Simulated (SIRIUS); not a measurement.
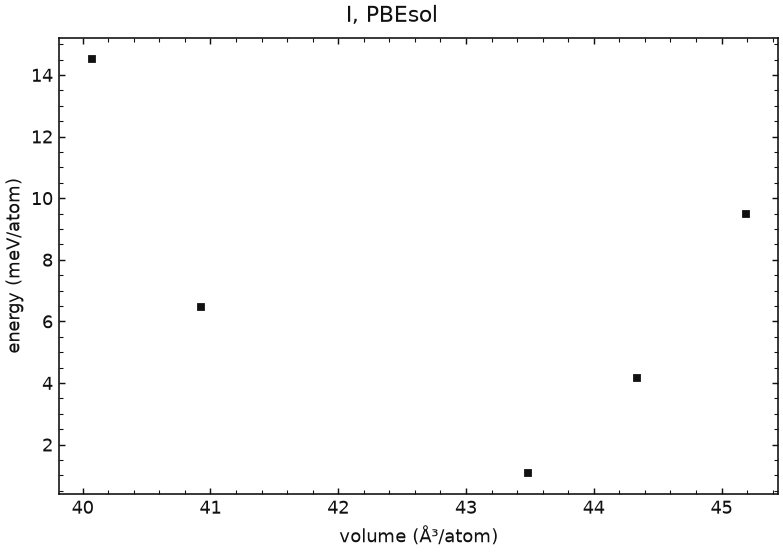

Plotted: energy against volume for I, space group Cmce (No. 64).

Cell as given: a = 4.353 Å, b = 4.353 Å, c = 9.793 Å, α = 90.00°, β = 90.00°, γ = 66.76°; 4 atoms.

Computed with SIRIUS 7.12.0: all-electron LAPW DFT, no spin polarisation; energies at scaled volumes of the given cell, shape and fractions fixed, counted from the fit's minimum, third-order Birch-Murnaghan fit. Level: PBEsol.

- k mesh: 7×7×3
- occupations: Fermi–Dirac
- smearing width: 0.05 eV
- potentials: all electron FP LAPW
- program settings: basis apw+lo standard, gk cutoff 3.44 1/bohr, pw cutoff 20 1/bohr

The points at volume 41.78 Å³/atom and 42.63 Å³/atom are left out of the plot. What values does the calculation give there?

```json
{"volume (Å³/atom)": "41.78", "energy (meV/atom)": "1.62"}
{"volume (Å³/atom)": "42.63", "energy (meV/atom)": "-0.01"}
```

Limits of the calculation: the atomic fractions, and in a volume scan the shape, are frozen while scaling, which makes layered, chain and framework solids too stiff.

Timing: a run of the PBEsol equation of state behind this (4 atoms in its input) took 39 min of wall time on 2 threads of Arm Neoverse V1. The host was shared with other jobs, which can slow a run.
